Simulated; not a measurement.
```yaml
crystal:
  lattice:
    - [4.75827, -1.52366, 5.64779]
    - [6.13871, 4.57098, 0.00364]
    - [-1.38044, 6.09464, 5.64415]
  atoms:
    - { symbol: Sr, position: [0.87475, 0.82439, 0.85087] }
    - { symbol: Ga, position: [0.10361, 0.58332, 0.57934] }
    - { symbol: Ga, position: [0.59233, 0.08657, 0.09042] }
    - { symbol: Ga, position: [0.34613, 0.34014, 0.33295] }
    - { symbol: Ga, position: [0.89819, 0.41390, 0.41426] }
    - { symbol: Ga, position: [0.14997, 0.16993, 0.16335] }
    - { symbol: Ga, position: [0.65475, 0.66584, 0.66172] }
    - { symbol: Ga, position: [0.39863, 0.91301, 0.91368] }
    - { symbol: Ga, position: [0.03177, 0.78984, 0.17928] }
    - { symbol: Ga, position: [0.29571, 0.52444, 0.91550] }
    - { symbol: Ga, position: [0.78111, 0.03271, 0.41828] }
    - { symbol: Ga, position: [0.53017, 0.28367, 0.67033] }
    - { symbol: Ga, position: [0.70835, 0.46058, 0.08142] }
    - { symbol: Ga, position: [0.97577, 0.23544, 0.82559] }
    - { symbol: Ga, position: [0.46657, 0.71763, 0.32949] }
    - { symbol: Ga, position: [0.23274, 0.97793, 0.56794] }
    - { symbol: O, position: [0.02367, 0.04480, 0.72181] }
    - { symbol: O, position: [0.25367, 0.76100, 0.49830] }
    - { symbol: O, position: [0.75722, 0.25155, 0.99337] }
    - { symbol: O, position: [0.49157, 0.51492, 0.24134] }
    - { symbol: O, position: [0.74759, 0.23817, 0.50653] }
    - { symbol: O, position: [0.00411, 0.99650, 0.26167] }
    - { symbol: O, position: [0.50787, 0.49053, 0.75089] }
    - { symbol: O, position: [0.22198, 0.75040, 0.99144] }
    - { symbol: O, position: [0.09294, 0.56364, 0.34649] }
    - { symbol: O, position: [0.34126, 0.31710, 0.10031] }
    - { symbol: O, position: [0.84615, 0.80397, 0.57769] }
    - { symbol: O, position: [0.56199, 0.08215, 0.85990] }
    - { symbol: O, position: [0.63151, 0.67398, 0.90689] }
    - { symbol: O, position: [0.90911, 0.44220, 0.64485] }
    - { symbol: O, position: [0.40455, 0.93436, 0.15499] }
    - { symbol: O, position: [0.16069, 0.19290, 0.39097] }
    - { symbol: O, position: [0.44176, 0.90780, 0.67433] }
    - { symbol: O, position: [0.67386, 0.64002, 0.43594] }
    - { symbol: O, position: [0.17738, 0.14025, 0.94245] }
    - { symbol: O, position: [0.92308, 0.40753, 0.17826] }
    - { symbol: O, position: [0.32333, 0.34402, 0.56305] }
    - { symbol: O, position: [0.56344, 0.10587, 0.32216] }
    - { symbol: O, position: [0.10607, 0.53063, 0.81450] }
    - { symbol: O, position: [0.79465, 0.84636, 0.12742] }
```

Method: DFT PBEsol, scalar-relativistic, plane waves, PAW.

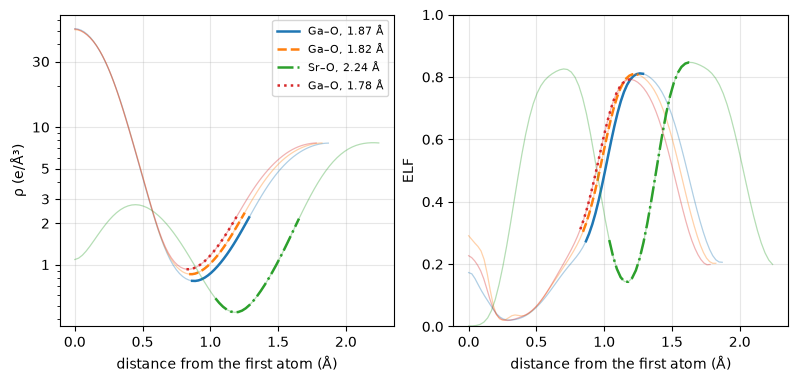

SrGa15O24 (cell charge −1, with a compensating background) (cell with a defect). Valence pseudo-density and electron localisation function along straight lines between neighbouring atoms. Thin, pale parts lie inside the atomic spheres.

In a PAW calculation such maps are meaningful between the atoms, not at the nuclei.

### Compare the contacts.

Ga–O (1.87 Å): ρ is about 0.78 e/Å³ halfway; the ELF peaks at about 0.80 in the valence shell of O, 0.6 Å from its nucleus, and is about 0.35 at the midpoint.
Ga–O (1.82 Å): ρ at the midpoint is about 0.88 e/Å³; the ELF peaks at about 0.80 in the valence shell of O, 0.6 Å from its nucleus, and is about 0.40 at the midpoint.
Sr–O (2.24 Å): ρ at the midpoint is about 0.47 e/Å³; the ELF peaks at about 0.85 in the valence shell of O, 0.6 Å from its nucleus, and drops to about 0.15 between the two atoms; an ionic contact with no shared pair.
Ga–O (1.78 Å): ρ at the midpoint is about 0.95 e/Å³; the ELF peaks at about 0.80 in the valence shell of O, 0.6 Å from its nucleus, and is about 0.40 at the midpoint.

The PBEsol relaxation behind this (40 atoms in its input) took 60 s of wall time on 8 threads of Arm Neoverse V1, with a peak memory of 2 GiB. Launch command: `dft run input.yaml --threads 8 --pin off --max-ram 16384MiB --backend cpu --events-out ev --progress --plain --runs-dir out`. The host was shared with other jobs. The program was a development build.
